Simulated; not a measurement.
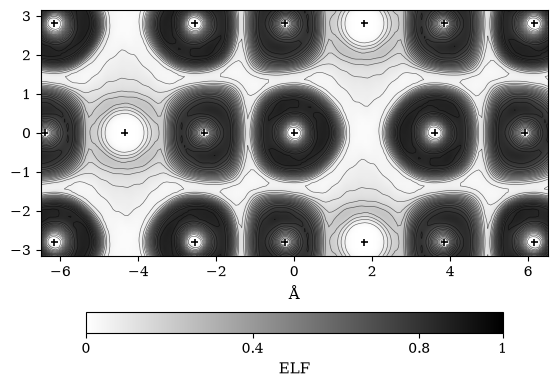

The electron localisation function on a plane through atoms (crosses mark nuclei in the plane).

The calculation used DFT PBEsol, scalar-relativistic, plane waves, PAW.

Candidates:
A. Sr2SnO4, a = 3.97 Å, b = 3.97 Å, c = 12.31 Å, α = 90.00°, β = 90.00°, γ = 90.00°. Space group I4/mmm; changed on purpose from its base cell (volume × 0.94, shape and atoms relaxed); computed pressure about 9 GPa in this cell.
B. FeSi2, a = 2.68 Å, b = 2.68 Å, c = 5.10 Å, α = 90.00°, β = 90.00°, γ = 90.00°. Space group P4/mmm; computed without spin polarisation.
C. MoN2, a = 3.07 Å, b = 3.07 Å, c = 11.47 Å, α = 90.00°, β = 90.00°, γ = 120.00°. Space group R3m; computed without spin polarisation.

Which system is this?

Candidate A: Sr2SnO4 on the (110) plane of the conventional cell, which holds Sr, Sn and O. Sr–O (2.31 Å): the ELF peaks at about 0.80 in the valence shell of O, 0.6 Å from its nucleus, and drops to about 0.10 between the two atoms: an ionic contact with no shared pair. Sn–O (2.04 Å): the ELF peaks at about 0.80 in the valence shell of O, 0.6 Å from its nucleus, and is about 0.25 at the midpoint; no localised pair shows between them.

Wall times: PBEsol fixed-volume relaxation (7 atoms), 17 s on 4 threads; PBEsol cell relaxation (2 runs, 3 atoms), 38 s to 2.4 min each on one thread. They ran on Intel Xeon 6975P-C (Granite Rapids) or Intel Xeon Platinum 8488C (Sapphire Rapids). The times give a sense of scale, and aren't a controlled comparison. The hosts were shared, so the times are rough. The program was a development build.
